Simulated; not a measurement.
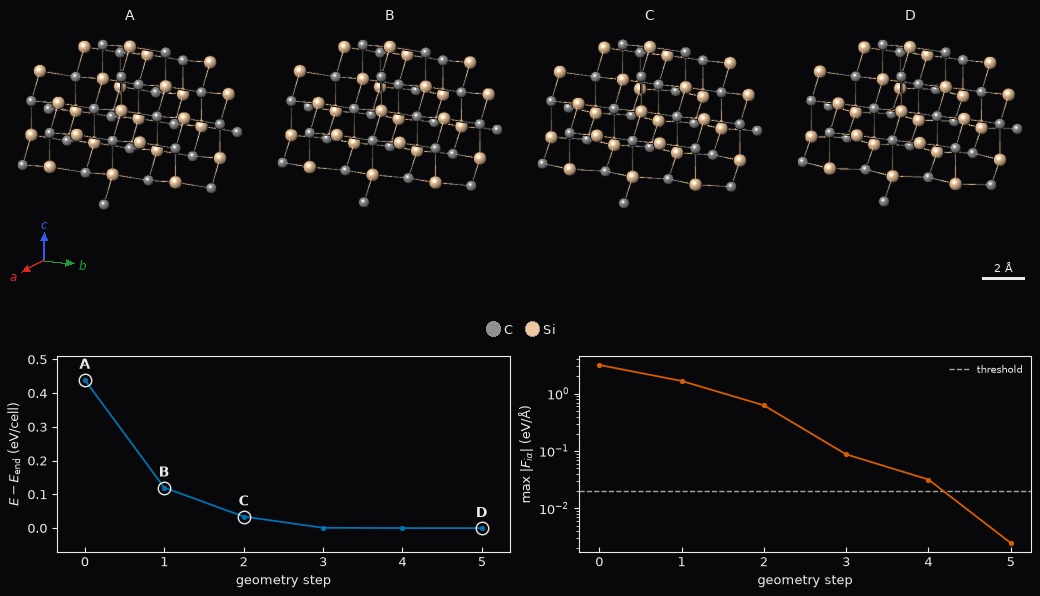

Frames of a relaxation of a slab of composition SiC (cut from the F-43m phase), marked on the history of the run. The picture is a ball-and-stick view of the atoms within 5.8 Å of the atom that moves most (axes of the 2 × 3 repeat of the cell, outlined in the plane, without the vacuum), seen from a free direction.

Case: (1 1 1) slab, atoms relaxed. The slab is the (1 1 1) face of SiC.

Level of theory: DFT r2SCAN, scalar-relativistic, plane waves, PAW. Set-up: plane-wave cutoff 500 eV; k-point mesh 9 × 9 × 1; occupations gaussian; smearing width 0.05 eV; no spin polarisation; dipole correction; atoms relaxed in a fixed cell; force threshold 0.02 eV/Å; at most 60 steps.

Question: What happens along the run?

Answer: Over 5 geometry steps the energy falls by 0.440 eV per cell of the calculation. The largest force component goes from 3.2 to 0.0025 eV/Å. The atom that moves furthest relative to the structure's centre is a C atom (0.17 Å along the normal (+c)). By element the largest moves are C 0.17 Å, Si 0.09 Å. The lattice vectors keep their values. Among the contacts that change: C–Si 1.886 → 2.001 Å, C–Si 1.886 → 1.815 Å, C–Si 1.886 → 1.925 Å, C–Si 1.886 → 1.870 Å. Among the angles between lasting bonds that change: C–Si–C 109.5° → 101.5°, C–Si–C 109.5° → 116.1°, Si–C–Si 109.5° → 116.1°. The run may lie on a higher electronic state than the lowest, so the end point isn't shown to be the ground-state structure. The run took 5.2 min on 1 thread of Arm Neoverse N1, on a shared host, peak memory 0.83 GiB. From step 0 to 1: a C atom moves most (0.13 Å), energy −0.320 eV per cell of the calculation. From step 1 to 2: a Si atom moves most (0.12 Å), energy −85.7 meV per cell of the calculation. From step 2 to 5: a C atom moves most (0.10 Å), energy −34.3 meV per cell of the calculation.

```csv
step,"E − E(0), meV/atom","largest force component, eV/Å"
0,0.00,3.1699
1,-31.97,1.6700
2,-40.54,0.6278
3,-43.88,0.0876
4,-43.96,0.0319
5,-43.97,0.0025
```
